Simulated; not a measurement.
Consider Al₂Os.

Space group I4/mmm; the calculation finds a residual pressure of about −4 GPa at this fixed cell. The cell comes from a database of computed structures, not from a measurement.

Input file:

```
crystal:
  lattice:
    - [-1.5776634096, 1.5776634096, 4.1512701384]
    - [1.5776634096, -1.5776634096, 4.1512701384]
    - [1.5776634096, 1.5776634096, -4.1512701384]
  atoms:
    - { symbol: Al, position: [0.33866814, 0.33866814, 0.0] }
    - { symbol: Al, position: [0.66133186, 0.66133186, 0.0] }
    - { symbol: Os, position: [0.0, 0.0, 0.0] }
basis:
  ecutwfc: 500
  fft_grid_basis: typed
kpoints:
  mp_grid: { grid: [16, 16, 16] }
hamiltonian:
  xc: lda
scf:
  occupations: { method: gaussian, width: 0.05 }
output:
  forces: true
  stress: true
  eigenvalues: true
  bader: true
  write_density: true
  volumetric_format: npy
  elf: true
```

Command:

```sh
dft run input.yaml --threads 1 --pin off --max-ram 2560MiB --backend cpu --events-out ev --progress --plain --runs-dir out
```

The picture shows the conventional cell (a = 3.16 Å, b = 3.16 Å, c = 8.30 Å, α = 90.00°, β = 90.00°, γ = 90.00°).

Theory: DFT LDA, scalar-relativistic, plane waves, PAW.

Q: What will a map of ρ − Σ ρ(atoms) show?

A: Al–Os (2.60 Å): Δρ is +0.05 e/Å³ at the midpoint.
Al–Al (2.67 Å): Δρ is about zero at the midpoint.
Os–Os (3.16 Å): Δρ is +0.02 e/Å³ at the midpoint.
Over the whole cell, outside the masked cores, the largest gain lies at the edge of the masked core of Os, and the largest loss lies there too, in other directions.
The rearranged charge, half the integral of |Δρ|, is about 0.21 e an atom.
Bader charges: Al +1.67 and Os −3.35 e.

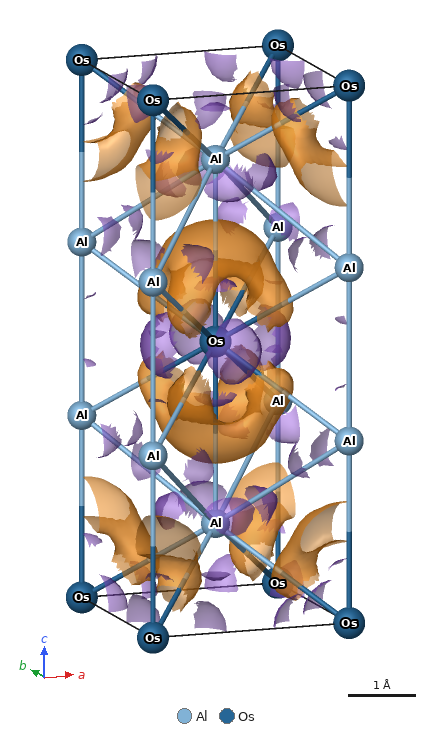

Computed deformation density: orange surfaces at +0.04 and purple ones at −0.04 e/Å³, in the conventional cell seen slightly off an axis (the regions close to the nuclei are left out).

Cores are masked to 0.8 Å (Al) and 0.9 Å (Os).

In a PAW calculation such maps are meaningful between the atoms, not at the nuclei.

The run took 55 s on 1 thread of Arm Neoverse V1, with other jobs on the host, peak memory 0.48 GiB.
